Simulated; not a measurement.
## What a change does: single-point calculation on Ta

System: Ta (4 atoms in the cell).
Method of run 1: DFT PBEsol, scalar-relativistic, plane waves, PAW, no spin polarisation.

The structure derives from an entry of the Crystallography Open Database. Text and figures count atoms from 1; the logs count them from 0 in places.

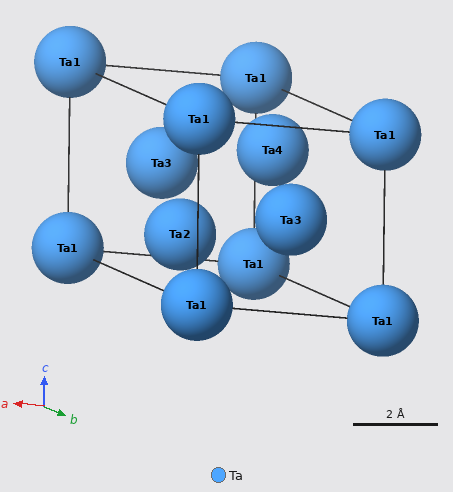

Fig. 1: The structure (spheres-only view of the reduced cell, seen at an oblique angle; atoms are numbered from 1 in the order of the input).

**The input, run 1**
```yaml
crystal:
  lattice:
    - [-0.051224957, -3.3865295392, 3.318108385]
    - [3.2268322501, -3.3378625669, -0.0025579846]
    - [3.2403946867, 0.0161204212, 3.2830038492]
  atoms:
    - { symbol: Ta, position: [0.0100065553, 0.0206066308, -0.0212947284] }
    - { symbol: Ta, position: [0.2427371621, 0.2290554196, 0.2739798649] }
    - { symbol: Ta, position: [0.5052500362, 0.5048754455, 0.4930461707] }
    - { symbol: Ta, position: [0.7420062464, 0.745462504, 0.7542686929] }
basis:
  ecutwfc: 420
kpoints:
  mp_grid: { grid: [10, 10, 10] }
hamiltonian:
  xc: pbesol
scf:
  occupations: { method: gaussian, width: 0.15 }
output:
  forces: true
  stress: true
  eigenvalues: true
```

Command:
```bash
dft run input.yaml --threads 1 --pin off --max-ram 2560MiB --backend cpu --events-out ev --progress --plain --runs-dir out
```

Hardware: 1 thread of Intel Xeon (Granite Rapids), 32 GiB of memory available, shared host.

**Output, shortened to warnings, some set-up lines, iterations and results (run 1)**
```
Basis set: ecut = 420 eV, 1415 PW (Γ), exchange–correlation on 64×64×64 points (8 copies of the dense FFT grid, shifted against one another)
Symmetry: 1 space group operations
k-points: 504 of 1000 (time reversal used)
Initial density: superposition of atomic densities (neutral atoms: chi_scale 0, normalization atom), corrected by the library's trained network
[...]
SCF iter   1: F=—  HF=-39225.758517 eV  |F-HF|=—  |Δ(HF+E_count)|=         —  Δρ=2.64e-3  dr2=3.34e-3  ethr=1.77e-3  ⟨swp⟩=4.2  Hψ=62661  notcnv=0
SCF iter   2: F=—  HF=-39225.757639 eV  |F-HF|=—  |Δ(HF+E_count)|=   8.78e-4  Δρ=1.49e-3  dr2=1.21e-3  ethr=6.41e-6  ⟨swp⟩=2.2  Hψ=28514  notcnv=0
SCF iter   3: F=—  HF=-39225.757546 eV  |F-HF|=—  |Δ(HF+E_count)|=   9.29e-5  Δρ=1.92e-4  dr2=3.90e-5  ethr=2.32e-6  ⟨swp⟩=2.0  Hψ=20953  notcnv=0
SCF iter   4: F=—  HF=-39225.757539 eV  |F-HF|=—  |Δ(HF+E_count)|=   7.11e-6  Δρ=7.57e-5  dr2=3.22e-6  ethr=7.50e-8  ⟨swp⟩=2.0  Hψ=20998  notcnv=0
SCF iter   5: F=—  HF=-39225.757539 eV  |F-HF|=—  |Δ(HF+E_count)|=   3.43e-7  Δρ=1.96e-5  dr2=1.99e-7  ethr=6.18e-9  ⟨swp⟩=2.0  Hψ=20804  notcnv=0
SCF iter   6: F=-39225.757539 eV  HF=-39225.757539 eV  |F-HF|=4.61e-9  |Δ(HF+E_count)|=   5.33e-9  Δρ=4.30e-6  dr2=1.07e-8  ethr=1.92e-10  ⟨swp⟩=6.5  Hψ=60121  notcnv=0
SCF 1 converged in 6 iterations: F = -39225.757539 eV  dr2 = 1.07e-8
SCF converged after 6 iterations
Free energy (F): -39225.757539 eV
Harris-Foulkes:  -39225.757539 eV  (|F-HF|=4.61e-9)
Internal energy: -39225.701230 eV  (E = F + TS)
E sigma→0 (E₀):  -39225.729384 eV
Entropy (-TS):   -0.056309 eV (-14.077 meV/atom)
Fermi energy:    18.364016 eV
--- Per-component energies (eV) ---
  E_band       = -428.887883
  E_kinetic    = 1463.928167
  E_local      = -2233.030857  (includes V_loc(G=0)·N_el)
  E_nonlocal   = 70.411781
  E_hartree    = 772.569410
  E_xc         = -867.418194
  E_vxc        = -814.573208  (∫ρ·V_xc dr)
  E_paw        = -33090.241739  (= ΣΔE_a)
  E_vpaw       = -460.761278  (= ΣTr[D̂ρ^β])
  E_aug_tail   = 0.000576  (compensation charges beyond the density's cutoff)
  E_ewald      = -5342.774959
  E_core_change = 0.854586  (= ΣΔE_core)
  E_smearing   = -0.056309  (= −TS)
  E_closure    = 0.000000  (closes the sum)
  Σ components = -39225.757539   (vs F -39225.757539, Δ=0.00e0)
--- Forces (eV/Å), atoms counted from 1 ---
  atom   1  Ta     0.16154279     1.53910705     0.59387793
  atom   2  Ta    -0.20686982    -1.46378432    -0.75741970
  atom   3  Ta     0.00431327     0.94082585     0.22828928
  atom   4  Ta     0.04101347    -1.01615828    -0.06475108
  max |Σ_I F_I| component: 9.70e-6 eV/Å
--- Stress (GPa, compression-positive) ---
       -1.278835      -1.294489       0.884275
       -1.294489      -6.182771       0.857105
        0.884275       0.857105      -2.705151
  P = ⅓ Tr σ = -3.3889 GPa (-33.889 kbar)
```

For run 2 the input was changed thus:
```diff
+  dispersion: d3bjatm
+  mixing: { algorithm: broyden, beta: 0.9 }
```

What does this change do to the results?

The total energies belong to different models, so their difference says nothing on which is more stable or more accurate. The pressure goes from −3.39 to −8.64 GPa. The dispersion correction adds attraction between all atoms, which pulls the cell inwards and lowers the pressure. The SCF takes 5 iterations against 6.

**Output, shortened to warnings, some set-up lines, iterations and results (run 2)**
```
Basis set: ecut = 420 eV, 1415 PW (Γ), exchange–correlation on 64×64×64 points (8 copies of the dense FFT grid, shifted against one another)
Symmetry: 1 space group operations
k-points: 504 of 1000 (time reversal used)
Initial density: superposition of atomic densities (neutral atoms: chi_scale 0, normalization atom), corrected by the library's trained network
[...]
SCF iter   1: F=—  HF=-39228.386547 eV  |F-HF|=—  |Δ(HF+E_count)|=         —  Δρ=2.64e-3  dr2=3.34e-3  ethr=1.77e-3  ⟨swp⟩=4.2  Hψ=62661  notcnv=0
SCF iter   2: F=—  HF=-39228.385613 eV  |F-HF|=—  |Δ(HF+E_count)|=   9.33e-4  Δρ=6.79e-4  dr2=3.45e-4  ethr=6.41e-6  ⟨swp⟩=2.0  Hψ=32460  notcnv=0  κ⁻¹=1.0e0(r=1)
SCF iter   3: F=—  HF=-39228.385577 eV  |F-HF|=—  |Δ(HF+E_count)|=   3.63e-5  Δρ=1.89e-4  dr2=6.36e-5  ethr=6.63e-7  ⟨swp⟩=2.0  Hψ=21005  notcnv=0  κ⁻¹=1.6e-1(r=2)
SCF iter   4: F=—  HF=-39228.385568 eV  |F-HF|=—  |Δ(HF+E_count)|=   8.71e-6  Δρ=4.97e-5  dr2=2.91e-6  ethr=1.22e-7  ⟨swp⟩=2.0  Hψ=20936  notcnv=0  κ⁻¹=8.2e-3(r=3)
SCF iter   5: F=-39228.385568 eV  HF=-39228.385568 eV  |F-HF|=2.81e-8  |Δ(HF+E_count)|=   3.86e-7  Δρ=1.00e-5  dr2=6.45e-8  ethr=1.92e-10  ⟨swp⟩=6.1  Hψ=72722  notcnv=0
SCF 1 converged in 5 iterations: F = -39228.385568 eV  dr2 = 6.45e-8
SCF converged after 5 iterations
Stability not checked: this state was not tested for a lower state beside it, because the mixer in use, unlike msr1, does not test its closes by its own steps (another_mixer; see scf.mixing.algorithm and scf.lower_state_search)
Free energy (F): -39228.385568 eV
Harris-Foulkes:  -39228.385568 eV  (|F-HF|=2.81e-8)
Internal energy: -39228.329259 eV  (E = F + TS)
E sigma→0 (E₀):  -39228.357413 eV
Entropy (-TS):   -0.056309 eV (-14.077 meV/atom)
Fermi energy:    18.364013 eV
--- Per-component energies (eV) ---
  E_band       = -428.887823
  E_kinetic    = 1463.927911
  E_local      = -2233.030502  (includes V_loc(G=0)·N_el)
  E_nonlocal   = 70.411719
  E_hartree    = 772.569254
  E_xc         = -867.418146
  E_vxc        = -814.573159  (∫ρ·V_xc dr)
  E_paw        = -33090.241668  (= ΣΔE_a)
  E_vpaw       = -460.761302  (= ΣTr[D̂ρ^β])
  E_aug_tail   = 0.000576  (compensation charges beyond the density's cutoff)
  E_ewald      = -5342.774959
  E_disp       = -2.628029  (pairwise vdW)
  E_core_change = 0.854586  (= ΣΔE_core)
  E_smearing   = -0.056309  (= −TS)
  E_closure    = 0.000000  (closes the sum)
  Σ components = -39228.385568   (vs F -39228.385568, Δ=0.00e0)
--- Forces (eV/Å), atoms counted from 1 ---
  atom   1  Ta     0.16158575     1.54002182     0.59413900
  atom   2  Ta    -0.20692296    -1.46468875    -0.75766051
  atom   3  Ta     0.00442497     0.94179319     0.22858871
  atom   4  Ta     0.04091482    -1.01709249    -0.06505579
  max |Σ_I F_I| component: 3.38e-5 eV/Å
--- Stress (GPa, compression-positive) ---
       -6.534205      -1.294872       0.884245
       -1.294871     -11.439017       0.857278
        0.884245       0.857278      -7.960862
  P = ⅓ Tr σ = -8.6447 GPa (-86.447 kbar)
```

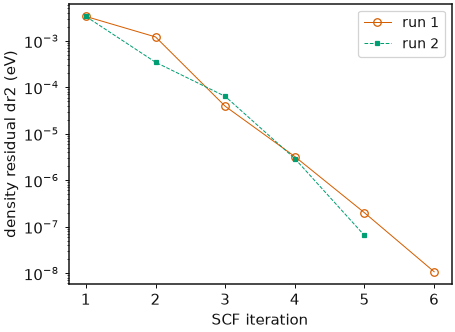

Fig. 2: Convergence of the two runs: density residual dr2 against the SCF iteration. Run 1 takes 6 iterations in all, and run 2 takes 5.

**The two runs side by side**

```csv
quantity,run 1,run 2
outcome,converged,converged
free energy per atom (eV),−9806.4394,−9807.0964
"energy per atom, smearing taken to zero (eV)",−9806.4323,−9807.0894
gap on the mesh (eV),0.00,0.00
pressure (GPa),−3.39,−8.64
largest force (eV/Å),1.661,1.662
SCF iterations,6,5
irreducible k-points,504,504
plane waves at Γ,1415,1415
wall time (shared host),46 s,37 s
```

For both runs: Spin–orbit coupling is left out, which matters for Ta. For run 2: The cell is under a tension of 8.6 GPa at this level, so it is not at its volume of zero pressure.
